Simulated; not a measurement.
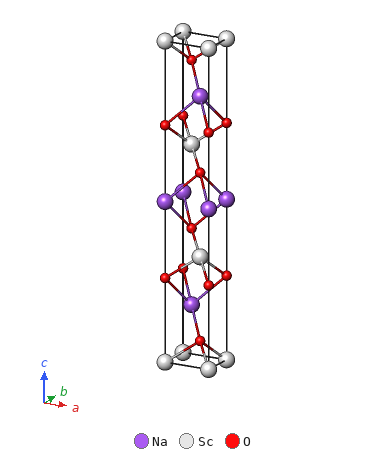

A ball-and-stick rendering, viewed slightly off an axis. Lines trace the edges of the conventional unit cell. Cell: a = 3.21 Å, b = 3.21 Å, c = 16.51 Å, α = 90.00°, β = 90.00°, γ = 120.00°.

Where the cell comes from: a structure as deposited in the Crystallography Open Database, scaled to 104.4 % of the listed volume. No relaxation was applied. It went into a calculation with the program.

### State composition, symmetry and coordination.

Formula: NaScO2. Space group R-3m (No. 166), lattice rhombohedral (trigonal R). In terms of structure types, this is α-NaFeO₂ type. With Z = 3, the cell contains 3 Na, 3 Sc, 6 O. Na is surrounded by six O in a distorted octahedral arrangement at about 2.4 Å. The Sc atoms are each bonded to six O in an octahedral arrangement at about 2.2 Å. Each O atom is coordinated by three Na and three Sc in a distorted octahedral arrangement (about 2.4 Å to Na, 2.2 Å to Sc). With all bonds counted the structure is a three-dimensional framework. Leaving out the bonds to Na, what remains is ScO2 layers parallel to (001).

Level of theory and settings: DFT, PAW plane waves, PBE, E_cut = 420 eV, k-points about 0.24 Å⁻¹ apart, Fermi-Dirac smearing of 0.1 eV, no spin polarisation.

### Does it come out as a metal, or with a gap?

An insulator at this level, with a gap of 3.68 eV on the k-mesh.

### List the Bader charges.

Na +0.85 e; Sc +1.98 e; O -1.42 e.

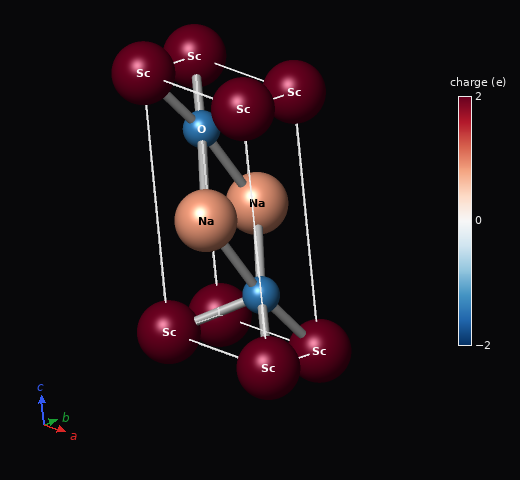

The atoms coloured by those charges. The run's cell of 4 atoms is drawn, so axes and origin can differ from the first picture.

### Do the forces and the stress vanish for this geometry?

No. The largest force is 1.08 eV/Å, on O. The pressure is -5.9 GPa, so the cell would contract.

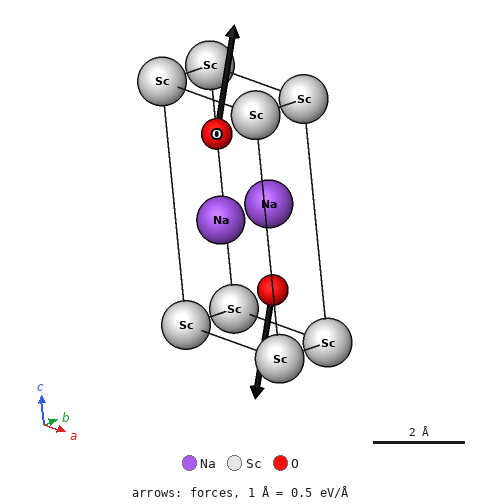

The forces as arrows. The run's cell of 4 atoms is drawn, so axes and origin can differ from the first picture.

The run behind this (4 atoms in its input) took 29 s on one thread (processor not recorded). The program was a development build.
